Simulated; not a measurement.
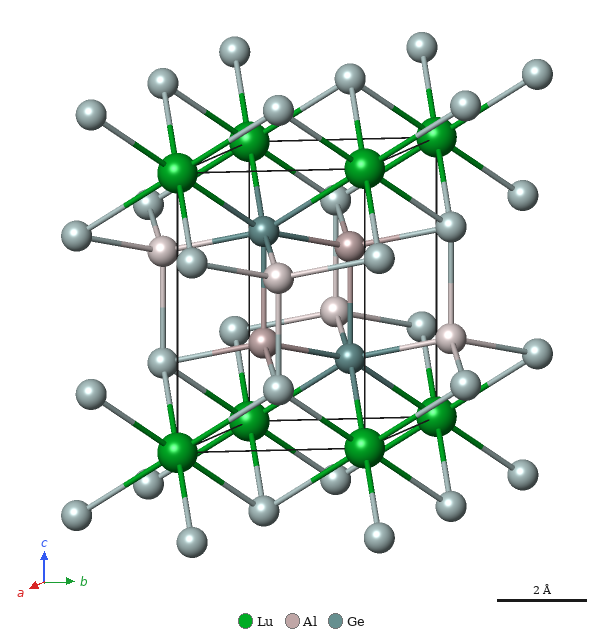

A ball-and-stick rendering, viewed slightly off an axis. The edges of the conventional unit cell are marked. Neighbours across the faces are drawn wherever a bond reaches them, in fainter colours.

LuAl2Ge2, CaAl₂Si₂ type, space group P-3m1 (No. 164), a = 4.281 Å, b = 4.281 Å, c = 6.440 Å, α = 90.00°, β = 90.00°, γ = 120.00°. Provenance: a structure as deposited in the Crystallography Open Database. Earlier steps of the study may have refined or changed the cell and positions. The program was used for an electronic-structure calculation on it.

This one geometry was computed with an electronic-structure code (DFT, plane waves, PAW) at four levels of theory: PBEsol, r2SCAN, PBE with spin-orbit coupling and LDA.

**Which level gives the highest pressure at this volume, and what does that say about its equilibrium volume?**

Highest: PBE with spin-orbit coupling (-0.1 GPa), which points to the largest equilibrium volume. Lowest, with the smallest volume: LDA (-5.0 GPa). Levels within 0.5 GPa of each other can't be told apart.

**How does the band gap change with the level of theory?**

All levels give a metal.

**Collect the results in a table.**

| level | cutoff (eV) | k-mesh of the run's cell | gap (eV) | pressure (GPa) |
| --- | --- | --- | --- | --- |
| PBEsol | 420 | 8×8×4 | metal | -2.7 |
| r2SCAN | 500 | 8×8×4 | metal | -1.9 |
| PBE with spin-orbit coupling | 420 | 8×8×4 | metal | -0.1 |
| LDA | 420 | 8×8×4 | metal | -5.0 |

Gaps are taken on the k-mesh, the band path or extra points of each run.

Wall-clock times with 5 atoms in the input: LDA single point, 0.95 s; PBEsol single point, 0.98 s; r2SCAN single point, 2.1 s; PBE single point with spin-orbit coupling, 6.5 s. They ran on 4 threads of AMD EPYC 9R45 (Zen 5). Launch command: `dft run input.yaml --threads 4 --pin off --max-ram 8192MiB --backend cpu --events-out ev --progress --plain --runs-dir out`. The times give a sense of scale, and aren't a controlled comparison. The hosts were shared with other jobs. The program was a development build.
